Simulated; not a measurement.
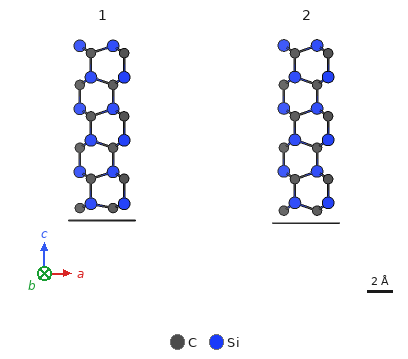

Two geometries of a slab of composition SiC (cut from the P6_3mc phase), drawn at one scale. One is the start of a relaxation, the other its converged end. Style: ball-and-stick. Shown: the 2 × 2 repeat of the cell, outlined in the plane, without the vacuum, along the b axis.

Method: DFT r2SCAN, scalar-relativistic, plane waves, PAW. Settings: plane-wave cutoff 500 eV; k-point mesh 9 × 9 × 1; occupations gaussian; smearing width 0.05 eV; no spin polarisation; dipole correction; atoms relaxed in a fixed cell; force threshold 0.02 eV/Å; at most 60 steps.

### Which geometry has the lower energy?

Structure 1 is the relaxed one. Case: (0 0 1) slab, atoms relaxed. The slab is the (0 0 1) face of SiC. A C atom moves most relative to the structure's centre: 0.21 Å along the normal (+c). Largest moves by element: C 0.21 Å, Si 0.08 Å. The cell stays as it was. Among the contacts that change: C–Si 1.897 → 2.011 Å, C–Si 1.883 → 1.808 Å, C–Si 1.897 → 1.936 Å, C–Si 1.883 → 1.858 Å. Bond angles that change, for instance: C–Si–C 109.5° → 101.0°, Si–C–Si 109.5° → 116.5°, C–Si–C 109.5° → 116.5°. The energy falls by 0.407 eV per cell of the calculation in 5 geometry steps. The largest force component goes from 2.9 to 0.0041 eV/Å. The run may lie on a higher electronic state than the lowest, so the end point isn't shown to be the ground-state structure.

The r2SCAN relaxation behind this (12 atoms in its input) needed 3.8 min of wall time on one thread of Arm Neoverse V1, with a peak memory of 0.92 GiB. The command was `dft run input.yaml --threads 1 --pin off --max-ram 2560MiB --backend cpu --events-out ev --progress --plain --runs-dir out`. The host was shared with other jobs. The program was a development build.
